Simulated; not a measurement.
**WSe2: geometry relaxation**

WSe2 (6 atoms in the cell), computed with DFT PBE, scalar-relativistic, plane waves, PAW, no spin polarisation.

The structure derives from a Materials Project entry.

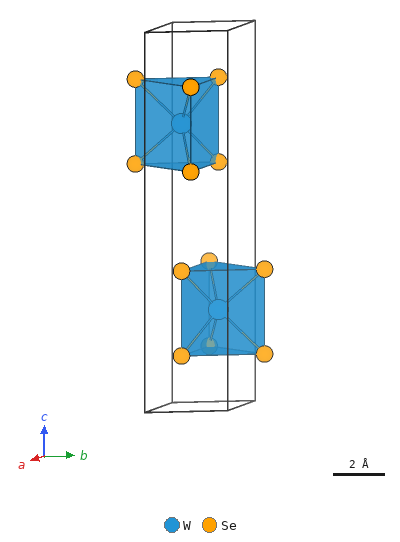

**Figure 1.** The input geometry (polyhedral view of the cell of the calculation, seen slightly off an axis; polyhedra are completed across the faces of the cell). An atom can appear more than once, as a periodic image.

**The input**
```yaml
crystal:
  lattice:
    - [3.3209866301, 0.0, 0.0]
    - [-1.6604933151, 2.8760587873, 0.0]
    - [0.0, 0.0, 15.0438319106]
  atoms:
    - { symbol: W, position: [0.6666666667, 0.3333333333, 0.75] }
    - { symbol: W, position: [0.3333333333, 0.6666666667, 0.25] }
    - { symbol: Se, position: [0.3333333333, 0.6666666667, 0.8615430499] }
    - { symbol: Se, position: [0.6666666667, 0.3333333333, 0.3615430499] }
    - { symbol: Se, position: [0.3333333333, 0.6666666667, 0.6384569501] }
    - { symbol: Se, position: [0.6666666667, 0.3333333333, 0.1384569501] }
basis:
  ecutwfc: 420
kpoints:
  mp_grid: { grid: [12, 12, 2] }
hamiltonian:
  xc: pbe
scf:
  occupations: { method: gaussian, width: 0.02 }
output:
  forces: true
  stress: true
  eigenvalues: true
  write_density: true
  write_potential: true
  elf: true
  volumetric_format: npy
relax:
  adjacent_minimum: "off"
  f_tol: 0.005
  max_steps: 80
  cell: { stress_tol: 0.05 }
```

Run as:
```bash
dft run input.yaml --threads 4 --pin off --max-ram 10240MiB --backend cpu --events-out ev --progress --plain --runs-dir out
```

**Log**
```
Engine: dft, aarch64-unknown-linux-gnu
Pseudopotentials: kind: paw
Pseudopotential: W, paw, valence charge 14, recommended cutoff 420 eV (normal), W.paw
Pseudopotential: Se, paw, valence charge 16, recommended cutoff 420 eV (normal), Se.paw
Functional definition: PBE
  parameter kappa = 0.804
  parameter beta = 0.06672455060314922
  exchange = pbe_x(kappa = kappa, mu = beta*pi^2/3)
  correlation = pbe_c(beta = beta)
Crystal: 6 atoms, lattice volume = 143.689 Å³
Basis set: ecut = 420 eV, 2823 PW (Γ), exchange–correlation on 48×48×216 points (8 copies of the dense FFT grid, shifted against one another)
Bands: 56, of which v1, the nominal top of the filled ones, is band 46 counted from 1 (45 counted from 0)
Symmetry: 24 space group operations
Space group: P63/mmc (ITA 194), of the structure as read, at distance tolerance 5.2e-5 Å
k-points: 38 of 288
Non-local potential: W, projectors of the file, l = 0: 3, l = 1: 2, l = 2: 2, l = 3: 1
Non-local potential: Se, projectors of the file, l = 0: 2, l = 1: 2, l = 2: 3, l = 3: 1
PAW form: soft (Blöchl's): semilocal exchange-correlation on the pseudo side does not see the compensation charge
PAW one-centre angular grid: W, 590 points (default); XC on 64 Gauss nodes
PAW one-centre angular grid: Se, 590 points (default); XC on 64 Gauss nodes
Initial density: superposition of atomic densities (neutral atoms: chi_scale 0, normalization atom), corrected by the library's trained network
Initial wavefunctions: pseudopotential atomic-orbital guess
Functional: x = pbe(κ = 0.804, μ = 0.2195149727645171), c = pbe(β = 0.06672455060314922)
SCF iter   1: F=—  HF=-42649.321030 eV  |F-HF|=—  |Δ(HF+E_count)|=         —  Δρ=4.49e-3  dr2=3.01e-2  ethr=1.77e-3  ⟨swp⟩=6.8  Hψ=7946  notcnv=0  defer=5
preconditioner: auto → Resta (q_TF=auto, 2.533 Å⁻¹)  ε∞=5.5  [insulator: Δε(μ)=1.490 eV  Ē_g=8.770 eV  σ=0.020 eV  W_gap=1.00  n_scr=54 (ndim 8)  ℏωp=18.6 eV  f_vac=0.199  D(μ)=0.00/eV (n_scr^D=0)  ε∞_Penn≈5.5]
SCF iter   2: F=—  HF=-42649.326458 eV  |F-HF|=—  |Δ(HF+E_count)|=   5.43e-3  Δρ=2.54e-3  dr2=5.34e-3  ethr=3.27e-5  ⟨swp⟩=2.0  Hψ=3315  notcnv=0  defer=112
SCF iter   3: F=—  HF=-42649.329544 eV  |F-HF|=—  |Δ(HF+E_count)|=   3.09e-3  Δρ=9.97e-4  dr2=2.26e-3  ethr=5.81e-6  ⟨swp⟩=2.0  Hψ=2870  notcnv=0  defer=112
SCF iter   4: F=—  HF=-42649.329870 eV  |F-HF|=—  |Δ(HF+E_count)|=   3.26e-4  Δρ=1.97e-4  dr2=1.22e-4  ethr=2.45e-6  ⟨swp⟩=2.0  Hψ=2653  notcnv=0  defer=112
SCF iter   5: F=—  HF=-42649.329889 eV  |F-HF|=—  |Δ(HF+E_count)|=   1.96e-5  Δρ=8.79e-5  dr2=2.81e-5  ethr=1.32e-7  ⟨swp⟩=2.0  Hψ=3687  notcnv=0  defer=112
SCF iter   6: F=—  HF=-42649.329859 eV  |F-HF|=—  |Δ(HF+E_count)|=   3.04e-5  Δρ=4.22e-5  dr2=3.69e-6  ethr=3.05e-8  ⟨swp⟩=2.0  Hψ=3672  notcnv=0  defer=112
SCF iter   7: F=—  HF=-42649.329865 eV  |F-HF|=—  |Δ(HF+E_count)|=   5.99e-6  Δρ=8.47e-6  dr2=1.32e-7  ethr=4.02e-9  ⟨swp⟩=2.1  Hψ=2702  notcnv=0  defer=112
SCF iter   8: F=-42649.329865 eV  HF=-42649.329865 eV  |F-HF|=6.37e-8  |Δ(HF+E_count)|=   3.11e-7  Δρ=2.89e-6  dr2=1.33e-8  ethr=1.09e-10  ⟨swp⟩=14.8  Hψ=15226  notcnv=0
SCF 1 converged in 8 iterations: F = -42649.329865 eV  dr2 = 1.33e-8
  greatest PAW one-centre occupation: 1.000 electrons in one spin orbital (limit 2), on the Se atom at site 4 (counted from 0), in its partial waves of l = 2
relax step   1: F+E_penalty+E_count = -42649.32986548 eV  Δ(F+E_penalty+E_count) = +0.000e0 eV  max|allowed force component| = 1.204e-3 eV/Å  Δτ_max = 0.0000 Å  P = +0.013 GPa  Ω = 143.689 Å³  (8 SCF iters, dr2 threshold 1.00e-7 eV, accepted)
Initial density: handed on by an earlier stage of this run
Initial wavefunctions: pseudopotential atomic-orbital guess (no wavefunctions were taken with the density)
iter 1 solved again at ethr=5.69e-8 eV; its pass at ethr=3.10e-3 eV (dr2=5.23e-5 eV) is discarded
SCF iter   1: F=—  HF=-42649.329901 eV  |F-HF|=—  |Δ(HF+E_count)|=         —  Δρ=2.93e-6  dr2=1.42e-8  ethr=5.69e-8  ⟨swp⟩=4.0  Hψ=13977  notcnv=0
preconditioner: auto → Resta (q_TF=auto, 2.533 Å⁻¹)  ε∞=5.5  [insulator: Δε(μ)=1.456 eV  Ē_g=8.775 eV  σ=0.020 eV  W_gap=1.00  n_scr=54 (ndim 8)  ℏωp=18.6 eV  f_vac=0.201  D(μ)=0.00/eV (n_scr^D=0)  ε∞_Penn≈5.5]
SCF iter   2: F=—  HF=-42649.329865 eV  |F-HF|=—  |Δ(HF+E_count)|=   3.53e-5  Δρ=1.96e-6  dr2=6.46e-9  ethr=1.55e-11  ⟨swp⟩=3.6  Hψ=5197  notcnv=0
SCF iter   3: F=—  HF=-42649.329865 eV  |F-HF|=—  |Δ(HF+E_count)|=   3.42e-8  Δρ=6.82e-7  dr2=1.00e-9  ethr=7.03e-12  ⟨swp⟩=2.5  Hψ=2925  notcnv=0
SCF iter   4: F=—  HF=-42649.329865 eV  |F-HF|=—  |Δ(HF+E_count)|=   4.29e-9  Δρ=2.64e-7  dr2=1.20e-10  ethr=1.09e-12  ⟨swp⟩=2.6  Hψ=3941  notcnv=0
SCF iter   5: F=-42649.329865 eV  HF=-42649.329865 eV  |F-HF|=1.46e-11  |Δ(HF+E_count)|=  1.31e-10  Δρ=1.64e-7  dr2=4.69e-11  ethr=1.00e-12  ⟨swp⟩=7.1  Hψ=10156  notcnv=0
SCF 2 converged in 5 iterations: F = -42649.329865 eV  dr2 = 4.69e-11
  greatest PAW one-centre occupation: 1.000 electrons in one spin orbital (limit 2), on the Se atom at site 5 (counted from 0), in its partial waves of l = 2
relax step   2: F+E_penalty+E_count = -42649.32986549 eV  Δ(F+E_penalty+E_count) = -1.048e-8 eV  max|allowed force component| = 1.218e-3 eV/Å  Δτ_max = 0.0000 Å  P = +0.013 GPa  Ω = 143.689 Å³  stress off target by 3.76e-2 GPa  SCF on the basis re-selected at this cell (its energy is not comparable with the rows above)  (5 SCF iters)
```

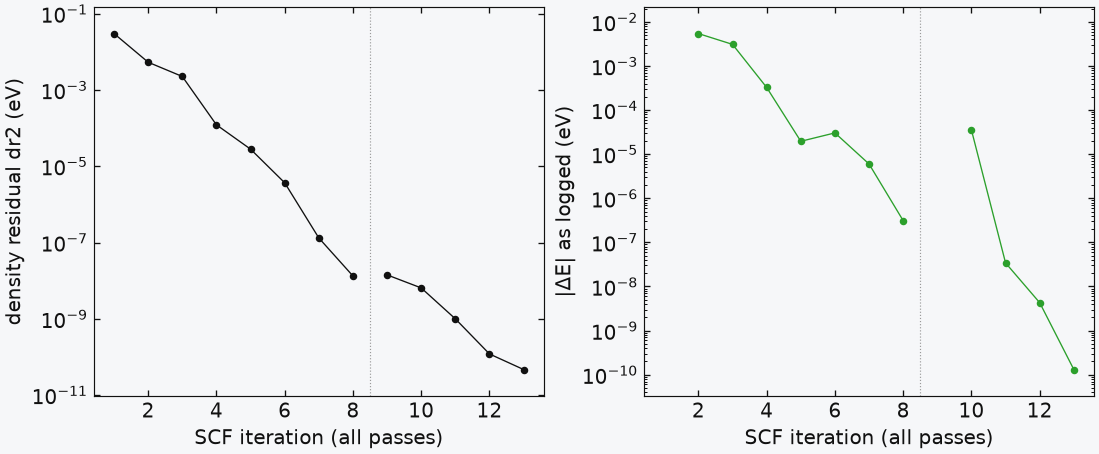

**Figure 2.** Convergence of the self-consistent field: density residual dr2 and size of the energy change against the SCF iteration. The dotted lines part the SCF passes of the relaxation: geometry steps, rejected trials and re-solves on a re-selected basis. The passes take 8 and 5 iterations.

```
basis re-selected at this cell: Δ(F+E_penalty+E_count) = -1.048e-8 eV, ΔP = -0.000 GPa vs the last step (what re-selecting the basis moved, of the pressure what is left beyond the Pulay correction that the steps carried, after the strain that the cell walked since its last selection, with what the two solves' SCF thresholds leave and, on support functions, any second-order correction that the steps lacked; it is no measure of the basis error at this ecutwfc). This SCF's stress stands 3.76e-2 GPa from its target on what of the cell is left free (relax.cell.stress_tol is 5.00e-2 GPa) and its largest allowed force component is 1.22e-3 eV/Å (relax.f_tol is 5.00e-3 eV/Å): within both
SCF converged after 5 iterations
Free energy (F): -42649.329865 eV
Harris-Foulkes:  -42649.329865 eV  (|F-HF|=1.46e-11)
Internal energy: -42649.329865 eV  (E = F + TS)
E sigma→0 (E₀):  -42649.329865 eV
Fermi energy:    10.678033 eV
--- Per-component energies (eV) ---
  E_band       = -1930.956898
  E_kinetic    = 1375.194626
  E_local      = -14852.091946  (includes V_loc(G=0)·N_el)
  E_nonlocal   = -2379.722949
  E_hartree    = 7086.479114
  E_xc         = -951.261868
  E_vxc        = -871.101801  (∫ρ·V_xc dr)
  E_paw        = -24771.204330  (= ΣΔE_a)
  E_vpaw       = 623.809581  (= ΣTr[D̂ρ^β])
  E_aug_tail   = -0.002488  (compensation charges beyond the density's cutoff)
  E_ewald      = -8156.720023
  E_smearing   = -0.000000  (= −TS)
  E_closure    = 0.000000  (closes the sum)
  Σ components = -42649.329865   (vs F -42649.329865, Δ=0.00e0)
--- Forces (eV/Å), atoms counted from 1 ---
  atom   1  W      0.00000000     0.00000000     0.00000000
  atom   2  W      0.00000000     0.00000000    -0.00000000
  atom   3  Se     0.00000000    -0.00000000     0.00121845
  atom   4  Se     0.00000000    -0.00000000     0.00121845
  atom   5  Se     0.00000000    -0.00000000    -0.00121845
  atom   6  Se     0.00000000     0.00000000    -0.00121845
  max |Σ_I F_I| component: 4.63e-18 eV/Å
--- Stress (GPa, compression-positive) ---
        0.000320       0.000000       0.000000
        0.000000       0.000320       0.000000
        0.000000       0.000000       0.037570
  P = ⅓ Tr σ = 0.0127 GPa (0.127 kbar)
--- Band table (eV; the first three rows and the last of 38) ---
  k-point 0: bands = ["-64.0761", "-64.0761", "-37.5987", "-37.5987", "-37.5987", "-37.5987", "-37.5982", "-37.5982", "-37.5982", "-37.5982", "-37.5665", "-37.5665", "-37.5665", "-37.5665", "-37.5654", "-37.5654", "-37.5654", "-37.5654", "-37.5534", "-37.5533", "-37.5513", "-37.5513", "-28.3382", "-28.3382", "-28.2317", "-28.2317", "-28.2317", "-28.2317", "-4.7779", "-4.7473", "-3.5612", "-3.5060", "3.6712", "3.9326", "7.3624", "7.5872", "7.5872", "7.5888", "7.5888", "8.2418", "8.6890", "8.6890", "8.6941", "8.6941", "9.3745", "9.8687", "12.8184", "12.8184", "12.8247", "12.8247", "12.9730", "12.9730", "12.9976", "12.9976", "14.2475", "15.0284"]
  k-point 1: bands = ["-64.0761", "-64.0761", "-37.5987", "-37.5987", "-37.5987", "-37.5987", "-37.5982", "-37.5982", "-37.5982", "-37.5982", "-37.5665", "-37.5665", "-37.5665", "-37.5665", "-37.5654", "-37.5654", "-37.5654", "-37.5654", "-37.5534", "-37.5534", "-37.5513", "-37.5513", "-28.3382", "-28.3382", "-28.2317", "-28.2317", "-28.2317", "-28.2317", "-4.7629", "-4.7629", "-3.5334", "-3.5334", "3.7950", "3.7950", "7.5880", "7.5880", "7.5880", "7.5880", "7.7473", "7.7473", "8.6915", "8.6915", "8.6915", "8.6915", "9.6838", "9.6838", "12.8212", "12.8212", "12.8212", "12.8212", "12.9856", "12.9856", "12.9856", "12.9856", "14.6053", "14.6053"]
  k-point 2: bands = ["-64.0755", "-64.0755", "-37.5987", "-37.5987", "-37.5985", "-37.5985", "-37.5983", "-37.5983", "-37.5980", "-37.5980", "-37.5665", "-37.5665", "-37.5665", "-37.5665", "-37.5656", "-37.5655", "-37.5654", "-37.5654", "-37.5532", "-37.5532", "-37.5512", "-37.5512", "-28.3353", "-28.3353", "-28.2460", "-28.2460", "-28.2350", "-28.2350", "-4.6775", "-4.6470", "-3.5099", "-3.4563", "3.8016", "4.0630", "7.2105", "7.2772", "7.2801", "7.6843", "7.6868", "7.8412", "8.5167", "8.5227", "8.6672", "8.8723", "9.3734", "9.7880", "12.4851", "12.5740", "12.6250", "12.6809", "12.8402", "12.8698", "12.9917", "13.0056", "14.8189", "15.5632"]
  k-point 37: bands = ["-64.0661", "-64.0661", "-37.5971", "-37.5971", "-37.5961", "-37.5961", "-37.5960", "-37.5960", "-37.5958", "-37.5958", "-37.5682", "-37.5682", "-37.5674", "-37.5674", "-37.5665", "-37.5665", "-37.5664", "-37.5664", "-37.5514", "-37.5514", "-37.5491", "-37.5491", "-28.3892", "-28.3892", "-28.3653", "-28.3653", "-28.2894", "-28.2894", "-2.5779", "-2.5779", "-2.4497", "-2.4497", "4.6355", "4.6355", "4.7334", "4.7334", "5.6258", "5.6258", "6.1890", "6.1890", "6.6832", "6.6832", "7.5909", "7.5909", "9.9243", "9.9243", "11.4739", "11.4739", "12.7384", "12.7384", "13.3602", "13.3602", "14.6876", "14.6876", "15.7973", "15.7973"]
--- Relaxed structure (1 steps of the walk, 1 accepted, 1 SCFs on fresh bases) ---
  F+E_penalty+E_count = -42649.32986549 eV   max|allowed force component| = 1.218e-3 eV/Å   (the final SCF, on the basis selected at the relaxed cell)
  cell:  # Å, volume = 143.6889 Å³
    - [3.3209866301028437, 2.886752475098153e-11, 0.0]
    - [-1.6604933150764218, 2.8760587872831036, 0.0]
    - [0.0, 0.0, 15.0438319106]
  atoms:
    - { symbol: W, position: [0.6666666666666667, 0.3333333333333333, 0.7500000000000002] }
    - { symbol: W, position: [0.33333333333333337, 0.6666666666666666, 0.25000000000000006] }
    - { symbol: Se, position: [0.33333333333333337, 0.6666666666666666, 0.8615430499000002] }
    - { symbol: Se, position: [0.6666666666666667, 0.3333333333333333, 0.36154304990000014] }
    - { symbol: Se, position: [0.33333333333333337, 0.6666666666666666, 0.6384569501000001] }
    - { symbol: Se, position: [0.6666666666666667, 0.3333333333333333, 0.13845695010000006] }
```

**Trajectory as extended XYZ (Å, eV, eV/Å), 2 frames, from step=1 to step=2**
```
6
Lattice="3.3210 0.0000 0.0000 -1.6605 2.8761 0.0000 0.0000 0.0000 15.0438" Properties=species:S:1:pos:R:3:forces:R:3 step=1 energy=-42649.32986 pressure_GPa=0.01
W     1.6605    0.9587   11.2829    0.0000   0.0000   0.0000
W     0.0000    1.9174    3.7610    0.0000   0.0000   0.0000
Se    0.0000    1.9174   12.9609    0.0000   0.0000   0.0012
Se    1.6605    0.9587    5.4390    0.0000   0.0000   0.0012
Se    0.0000    1.9174    9.6048    0.0000   0.0000  -0.0012
Se    1.6605    0.9587    2.0829    0.0000   0.0000  -0.0012
6
Lattice="3.3210 0.0000 0.0000 -1.6605 2.8761 0.0000 0.0000 0.0000 15.0438" Properties=species:S:1:pos:R:3:forces:R:3 step=2 energy=-42649.32986 pressure_GPa=0.01
W     1.6605    0.9587   11.2829    0.0000   0.0000   0.0000
W     0.0000    1.9174    3.7610    0.0000   0.0000   0.0000
Se    0.0000    1.9174   12.9609    0.0000   0.0000   0.0012
Se    1.6605    0.9587    5.4390    0.0000   0.0000   0.0012
Se    0.0000    1.9174    9.6048    0.0000   0.0000  -0.0012
Se    1.6605    0.9587    2.0829    0.0000   0.0000  -0.0012
```

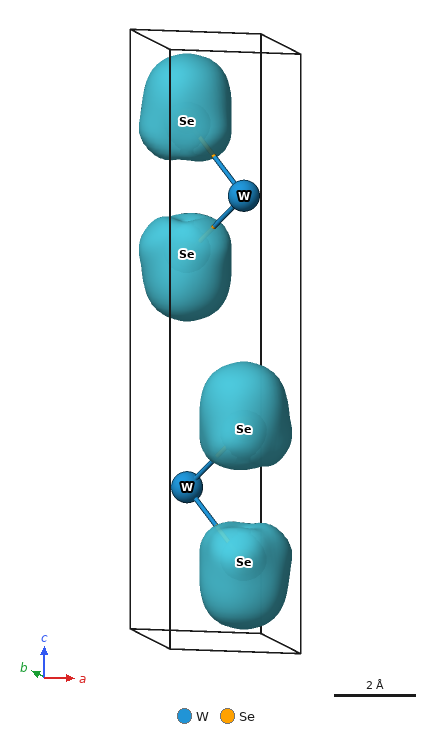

**Figure 3.** Isosurface of the ELF at 0.65 (cyan), seen slightly off an axis. Core shells and regions of very low density are left out. Sticks mark near contacts. The outline is the cell set on symmetry axes. Values along some short contacts: W–Se (2.55 Å): the ELF is about 0.55 at the midpoint. The fields are those of the smooth PAW valence density.

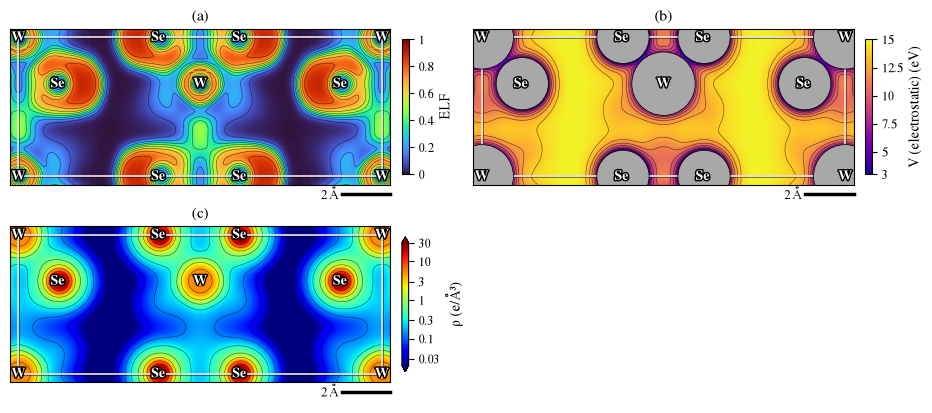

**Figure 4.** (a) ELF; (b) electrostatic potential energy of an electron; (c) valence pseudo-density on the (110) plane of the conventional cell. Grey discs, where drawn, cover atomic cores. The section cuts through W and Se sites. W–Se (2.55 Å): ρ at the midpoint is about 0.54 e/Å³; the ELF is about 0.55 at the midpoint. Away from the nuclei the density in this plane falls to 0.004 e/Å³ at its lowest. The strong features right at W lie inside the PAW spheres (semicore, d or f shells) and say nothing about bonding. Outside the cores the potential energy rises away from the atoms and is highest about 2.3 Å from the nearest atoms; outside the discs it spans about 12 eV, and its zero is arbitrary.

**Summary**

- outcome: converged
- space group (tolerance 0.01 Å): P6₃/mmc (194)
- electrons treated: 92
- free energy: −42649.3299 eV
- Fermi energy: 10.678 eV
- gap on the k-point mesh: 1.46 eV
- pressure: 0.01 GPa
- final volume: 143.69 Å³
- largest force (length of the vector) at the end: 0.001 eV/Å
- final cell: a = 3.321 Å, b = 3.321 Å, c = 15.044 Å, α = 90.00°, β = 90.00°, γ = 120.00°
- hardware: 4 threads of Arm Neoverse V2, 24 GiB of memory available, shared host
- wall time: 9.2 s (CPU time 35 s)
- peak memory: 0.64 GiB

**Remarks**

Spin–orbit coupling is left out, which matters for W.
